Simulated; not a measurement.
# Ti₂O: single-point calculation

Ti₂O (P-3m1, 3 atoms in the cell), computed with DFT, PBEsol, all-electron LAPW, scalar-relativistic; levels and slopes on a fine mesh, independent-particle optical spectra, no spin polarisation.

The structure derives from an entry of the Crystallography Open Database. Figures and captions count atoms from 1; the log counts them from 0 in places.

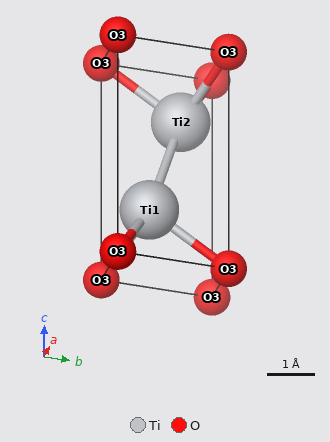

Fig. 1: The input geometry (ball-and-stick view of the cell of the calculation, seen at an oblique angle; atoms are numbered from 1 in the order of the input). An atom can appear more than once, as a periodic image.

The input:
```yaml
crystal:
  lattice:
    - [2.95304912245, 0.0, 0.0]
    - [-1.47652456123, 2.55741555867, 0.0]
    - [0.0, 0.0, 4.7257547526]
  atoms:
    - { symbol: Ti, position: [0.666666666667, 0.333333333333, 0.262479263268] }
    - { symbol: Ti, position: [0.333333333333, 0.666666666667, 0.737520736732] }
    - { symbol: O, position: [0.0, 0.0, 0.0] }
kpoints:
  mp_grid: { grid: [12, 12, 8] }
scf:
  occupations: { method: fermi_dirac, width: 0.1 }
hamiltonian:
  xc: pbesol
  pseudopotentials: { kind: all_electron, lapw: { basis_error: 0.001 } }
output:
  forces: true
  stress: true
  eigenvalues: true
  eigenstates:
    nscf_kmesh: { grid: [18, 18, 10] }
    de_dk: true
    e_range: [-14, 14]
  optics:
    e_range: [0, 30]
    de: 0.2
    sigma: 0.2
    bands: { spectra_wanted_up_to: 30 }
    nscf_kmesh: { grid: [18, 18, 10] }
    drude_damping: 0.05
checkpoint:
  write: ck
  write_wavefunctions: false
```

Launch command:
```bash
dft run input.yaml --threads 2 --pin off --max-ram 6144MiB --backend cpu --events-out ev --progress --plain --runs-dir out
```

Output:
```
LAPW: plane waves up to 9.634 Å⁻¹, error target 1.0e-3 eV per atom; small_component_spin mean_spin; O in spheres of 0.975 Å, 8 of its electrons in bands, Dirac shells []; Ti in spheres of 1.134 Å, 20 of its electrons in bands, Dirac shells [] (how accurate: hamiltonian.pseudopotentials.lapw.basis_error, Limitations)
Engine: dft, x86_64-unknown-linux-gnu
Pseudopotentials: kind: all_electron
Pseudopotential: Ti, LAPW, valence charge 20, lapw/all_electron/scalar/gaussian/Ti, Koelling and Harmon's equation, gaussian nucleus
Pseudopotential: O, LAPW, valence charge 8, lapw/all_electron/scalar/gaussian/O, Koelling and Harmon's equation, gaussian nucleus
Functional definition: PBEsol
  exchange = pbesol_x
  correlation = pbesol_c
Crystal: 3 atoms, lattice volume = 35.690 Å³
Basis set: ecut = 353.60065270174465 eV, 549 PW (Γ), exchange–correlation at level 2
Bands: 29, of which v1, the nominal top of the filled ones, is band 24 counted from 1 (23 counted from 0)
Symmetry: 12 space group operations
Space group: P-3m1 (ITA 164), of the structure as read, at distance tolerance 3.3e-5 Å
k-points: 131 of 1152
Non-local potential: Ti, projectors of the file, none
Non-local potential: O, projectors of the file, none
Initial density: superposition of atomic densities (chi_scale 0.1, normalization cell, long waves kept (reshape's long-wave potential 0.15 eV rms))
Initial wavefunctions: plane waves of lowest kinetic energy (no species holds an atomic orbital)
Functional: x = pbesol(κ = 0.804, μ = 0.12345679012345678), c = pbesol(β = 0.046)
iter 1 solved again at ethr=4.81e-3 eV; its pass at ethr=1.00e-1 eV (dr2=2.31e0 eV) is discarded
SCF iter   1: F=—  HF=-48461.494409 eV  |F-HF|=—  |Δ(HF+E_count)|=         —  Δρ=7.84e-2  dr2=2.31e0  ethr=4.81e-3  ⟨swp⟩=2.0  Hψ=23394  notcnv=0
preconditioner: auto → Kerker (q_TF=auto, 2.866 Å⁻¹)  [metal: Δε(μ)=0.015 eV  Ē_g=9.661 eV  σ=0.100 eV  W_gap=0.04  n_scr=22 (ndim 8)  ℏωp=23.3 eV  f_vac=0.000  D(μ)=0.92/eV (n_scr^D=2)]
SCF iter   2: F=—  HF=-48460.453288 eV  |F-HF|=—  |Δ(HF+E_count)|=    1.04e0  Δρ=2.47e-2  dr2=6.58e-1  ethr=4.81e-3  ⟨swp⟩=3.0  Hψ=12054  notcnv=0
SCF iter   3: F=—  HF=-48460.241462 eV  |F-HF|=—  |Δ(HF+E_count)|=   2.12e-1  Δρ=2.59e-2  dr2=3.94e-1  ethr=1.37e-3  ⟨swp⟩=2.3  Hψ=12366  notcnv=0
SCF iter   4: F=—  HF=-48460.166053 eV  |F-HF|=—  |Δ(HF+E_count)|=         —  Δρ=7.40e-3  dr2=6.37e-2  ethr=8.20e-4  ⟨swp⟩=2.0  Hψ=11389  notcnv=0
the basis was enlarged: its passes take 446.3 KiB over the memory plan, 2 of 2 planned eigensolver slots
SCF iter   5: F=—  HF=-48460.150370 eV  |F-HF|=—  |Δ(HF+E_count)|=   1.57e-2  Δρ=3.72e-3  dr2=9.40e-3  ethr=1.33e-4  ⟨swp⟩=3.0  Hψ=12258  notcnv=0
iter 6 solved again at ethr=1.53e-6 eV; its pass at ethr=1.96e-5 eV (dr2=7.34e-4 eV) is discarded
SCF iter   6: F=—  HF=-48460.146971 eV  |F-HF|=—  |Δ(HF+E_count)|=   3.40e-3  Δρ=9.57e-4  dr2=7.29e-4  ethr=1.53e-6  ⟨swp⟩=2.0  Hψ=20036  notcnv=0
SCF iter   7: F=—  HF=-48460.146608 eV  |F-HF|=—  |Δ(HF+E_count)|=   3.63e-4  Δρ=3.70e-4  dr2=7.65e-5  ethr=1.52e-6  ⟨swp⟩=3.0  Hψ=12361  notcnv=0
SCF iter   8: F=—  HF=-48460.146569 eV  |F-HF|=—  |Δ(HF+E_count)|=   3.90e-5  Δρ=2.61e-4  dr2=3.79e-5  ethr=1.59e-7  ⟨swp⟩=2.1  Hψ=11918  notcnv=0
SCF iter   9: F=—  HF=-48460.146550 eV  |F-HF|=—  |Δ(HF+E_count)|=   1.87e-5  Δρ=8.75e-5  dr2=4.59e-6  ethr=7.89e-8  ⟨swp⟩=2.4  Hψ=11983  notcnv=0
SCF iter  10: F=—  HF=-48460.146549 eV  |F-HF|=—  |Δ(HF+E_count)|=   1.69e-6  Δρ=1.01e-5  dr2=3.70e-8  ethr=9.56e-9  ⟨swp⟩=2.3  Hψ=11958  notcnv=0
SCF iter  11: F=—  HF=-48460.146549 eV  |F-HF|=—  |Δ(HF+E_count)|=   4.82e-9  Δρ=3.43e-6  dr2=4.95e-9  ethr=7.70e-11  ⟨swp⟩=2.4  Hψ=11975  notcnv=0
SCF iter  12: F=—  HF=-48460.146549 eV  |F-HF|=—  |Δ(HF+E_count)|=   1.27e-9  Δρ=7.39e-7  dr2=1.86e-10  ethr=1.10e-11 (applied; sched 1.03e-11)  ⟨swp⟩=3.0  Hψ=12158  notcnv=0
SCF iter  13: F=—  HF=-48460.146549 eV  |F-HF|=—  |Δ(HF+E_count)|=  2.47e-10  Δρ=2.26e-7  dr2=2.27e-11  ethr=1.06e-11 (applied; sched 1.00e-12)  ⟨swp⟩=2.0  Hψ=11910  notcnv=0
SCF iter  14: F=-48460.146549 eV  HF=-48460.146549 eV  |F-HF|=2.91e-11  |Δ(HF+E_count)|=  1.46e-11  Δρ=5.49e-8  dr2=1.25e-12  ethr=1.06e-11 (applied; sched 1.00e-12)  ⟨swp⟩=2.0  Hψ=11910  notcnv=0
SCF 1 converged in 14 iterations: F = -48460.146549 eV  dr2 = 1.25e-12
```

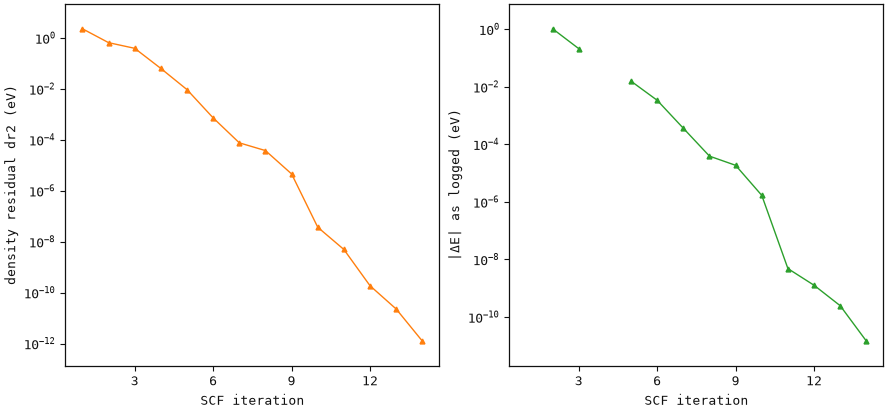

Fig. 2: Convergence of the self-consistent field: density residual dr2 and size of the energy change against the SCF iteration. The residual falls at every step.

```
NSCF: frozen V_eff on 330 k-points
NSCF: frozen V_eff on 330 k-points
SCF converged after 14 iterations
Free energy (F): -48460.146549 eV
Harris-Foulkes:  -48460.146549 eV  (|F-HF|=2.91e-11)
Internal energy: -48460.107250 eV  (E = F + TS)
E sigma→0 (E₀):  -48460.126899 eV
Entropy (-TS):   -0.039298 eV (-13.099 meV/atom)
Fermi energy:    15.961385 eV
--- Per-component energies (eV) ---
  E_band       = -8347.810356
  E_kinetic    = 48897.379734
  E_xc         = -2471.828729
  E_electrostatic = -94885.658255  (all electrons and nuclei)
  E_smearing   = -0.039298  (= −TS)
  E_closure    = 0.000000  (closes the sum)
  E_atoms      = -48434.729578  (free atoms, spherical and without spin; not in F)
  Σ components = -48460.146549   (vs F -48460.146549, Δ=0.00e0)
  Basis errors (estimates in eV, not in F): energy 3.3e-4 per atom: plane waves 2.8e-4 (1.6e-4 summed), levels above the bands 4.8e-10, relativity 2.6e-8, radial functions 4.4e-5, core shells 2.9e-11; eigenvalues (radial functions only) 9.3e-7; not estimated: angular momenta, meshes, grids; target (lapw.basis_error) 1.0e-3; muffin-tin radii O 0.975 Å, Ti 1.134 Å
--- Forces (eV/Å), atoms counted from 1 ---
  atom   1  Ti    -0.00000000     0.00000000    -0.00254132
  atom   2  Ti     0.00000000    -0.00000000     0.00254132
  atom   3  O      0.00000000     0.00000000     0.00000000
  max |Σ_I F_I| component: 2.31e-18 eV/Å
--- Stress (GPa, compression-positive) ---
        0.028902       0.000000      -0.000000
       -0.000000       0.028902       0.000000
       -0.000000       0.000000       0.004490
  P = ⅓ Tr σ = 0.0208 GPa (0.208 kbar)
--- Band table (eV; the first three rows and the last of 131) ---
  k-point 0: bands = ["-514.5963", "-514.5963", "-490.8768", "-422.2380", "-422.2380", "-422.2380", "-422.2380", "-422.2347", "-422.2347", "-40.9603", "-40.8219", "-17.7631", "-17.0698", "-17.0698", "-16.9802", "-16.9802", "-16.9530", "-5.2550", "8.0632", "9.6035", "9.6035", "12.3121", "15.9595", "16.1581", "16.5384", "16.5384", "17.0073", "17.0073", "17.1691"]
  k-point 1: bands = ["-514.5963", "-514.5963", "-490.8768", "-422.2380", "-422.2380", "-422.2380", "-422.2380", "-422.2347", "-422.2347", "-40.9554", "-40.8269", "-17.7340", "-17.0670", "-17.0670", "-16.9858", "-16.9830", "-16.9830", "-5.2456", "8.0004", "9.5936", "9.5936", "12.4948", "15.6427", "16.4659", "16.4659", "16.4803", "16.9665", "16.9665", "17.4128"]
  k-point 2: bands = ["-514.5963", "-514.5963", "-490.8768", "-422.2380", "-422.2380", "-422.2380", "-422.2380", "-422.2347", "-422.2347", "-40.9415", "-40.8411", "-17.6505", "-17.0781", "-17.0595", "-17.0595", "-16.9905", "-16.9905", "-5.2229", "7.8596", "9.5701", "9.5701", "12.9821", "15.2582", "16.2677", "16.2677", "16.8490", "17.2220", "17.2220", "17.7187"]
  k-point 130: bands = ["-514.5963", "-514.5963", "-490.8768", "-422.2380", "-422.2380", "-422.2380", "-422.2380", "-422.2347", "-422.2347", "-40.8062", "-40.8062", "-17.5181", "-17.5181", "-17.4452", "-17.4040", "-17.0609", "-17.0609", "-4.7776", "8.1209", "8.1209", "8.9041", "14.7077", "15.2318", "15.2318", "17.0467", "17.0467", "17.2859", "18.8891", "18.8891"]
--- Fermi surface from the table of eigenstates, both spin states counted (twice the sheets' area in a run without spin) ---
  How far the three rows differ hints at the mesh's error and does not bound it.
  reading                E - E_F (eV)   area (Å⁻²)  resistivity times mean free path along x, y, z (Ω·m²), under one mean free path over the surface
  by tetrahedra                0.0257       18.002  2.2672e-15  2.2672e-15  1.1307e-15
  by the states' slopes       -0.0035       18.943  2.1259e-15  2.1259e-15  1.0891e-15
  on every second point        0.0773       14.275  2.8624e-15  2.8624e-15  1.4242e-15
```

Key numbers:

- outcome: converged
- space group (tolerance 0.01 Å): P-3m1 (164)
- electrons in bands (core shells apart): 48
- free energy: −48460.1465 eV
- Fermi energy: 15.961 eV
- pressure: 0.02 GPa
- largest force (length of the vector): 0.003 eV/Å
- hardware: 2 threads of Intel Xeon (Sapphire Rapids), 192 GiB of memory available, shared host
- wall time: 2 min (CPU time 3.9 min)
- peak memory: 0.9 GiB

The program warns: the optical spectrum is taken on partly filled bands.
